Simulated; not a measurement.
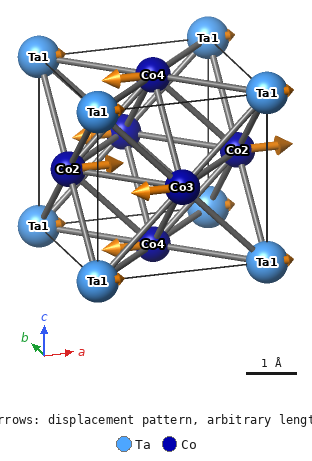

One vibrational mode of crystalline TaCo₃ at the zone centre. The orange arrows give the relative displacements of the atoms. Style: ball-and-stick. Shown: the cell of the calculation, slightly off an axis.

Method: DFT PBE, scalar-relativistic, plane waves, PAW. Settings: plane-wave cutoff 420 eV; k-point mesh 12 × 12 × 12; occupations fermi dirac; smearing width 0.15 eV; no spin polarisation.

The frequencies depend somewhat on the k-mesh and the smearing.

**What mode is this, and where does it lie in the spectrum?**

This is the T₁u mode (triply degenerate; one member of the set is drawn) at 31.3 meV, the highest optical level, infrared-active by symmetry. All motion is along a; the kinetic energy is shared as Co 92 %, Ta 8 %. In this calculation the crystal has no gap, so free carriers would screen its infrared response.

Timing: the PBE phonon run behind this took 29 min on one thread of Arm Neoverse V2, with a peak memory of 1.7 GiB. The host was shared with other jobs. The program was a development build.
